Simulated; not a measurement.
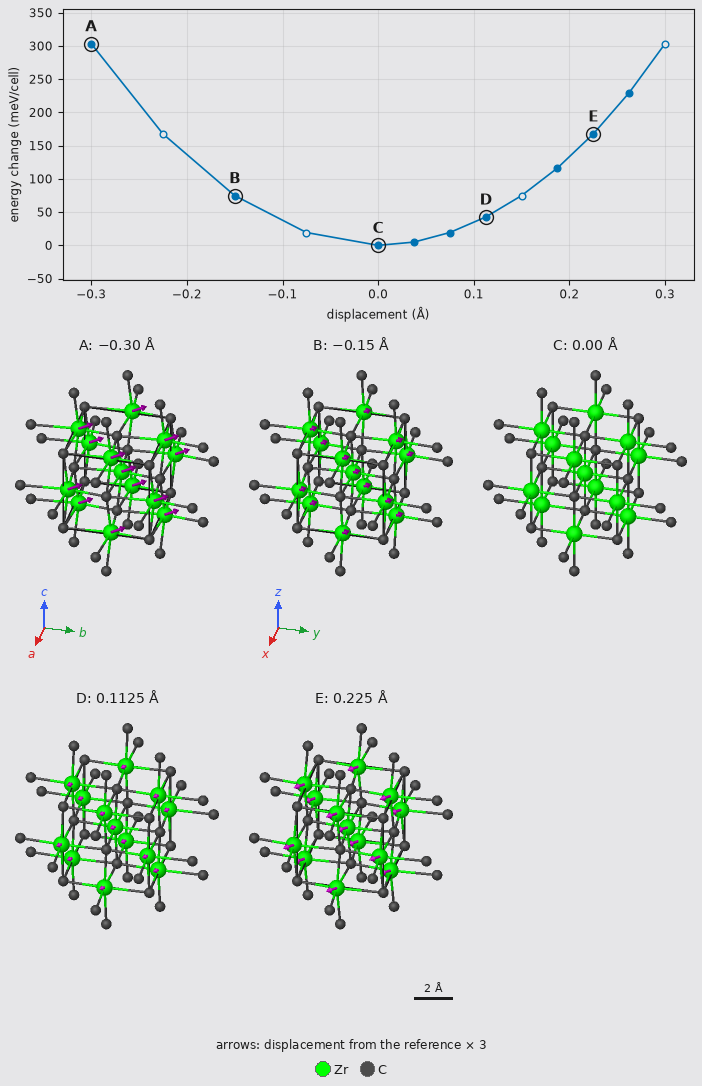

A scan of crystalline ZrC (Fm-3m): the whole Zr sublattice is shifted rigidly, along Cartesian [1 -1 0], all else fixed. The lettered frames are marked on the plot. Hollow markers are points alike by symmetry, not computed again. The picture is a ball-and-stick view of the conventional cell (4 times the calculation's cell), seen from a free direction. Purple arrows: displacements from the reference. Lengths and directions refer to the drawn axes.

Computed with an electronic-structure code, DFT PBE, scalar-relativistic, plane waves, PAW. Settings: plane-wave cutoff 420 eV; k-point mesh 18 × 18 × 18; occupations gaussian; smearing width 0.15 eV; no spin polarisation. Energies (free energies at the smearing named) are counted from the cell as listed in its source, which wasn't relaxed.

Q: Read off the main features of the energy profile.

A: Of the computed points the lowest is at the displacement 0.00 Å, 0 meV/cell. At the ends of the scan the energy is 303 meV/cell (−0.30 Å) and 303 meV/cell (0.30 Å). The curvature at zero is about 6.9 eV/Å² per cell. The well is symmetric. At the highest point the shortest interatomic distance is 2.15 Å, against 2.35 Å in the reference. The distortion takes the space group from Fm-3m to Imm2.

Cost: 9 of the runs behind this (PBE single point; inputs of 2 atoms) took 3.9 to 26 s of wall time each (median 18 s), on one thread of Arm Neoverse V2. Launch command: `dft run input.yaml --threads 1 --pin off --max-ram 2560MiB --backend cpu --events-out ev --progress --plain --runs-dir out`. The hosts were shared, so the times are rough. The program was a development build.
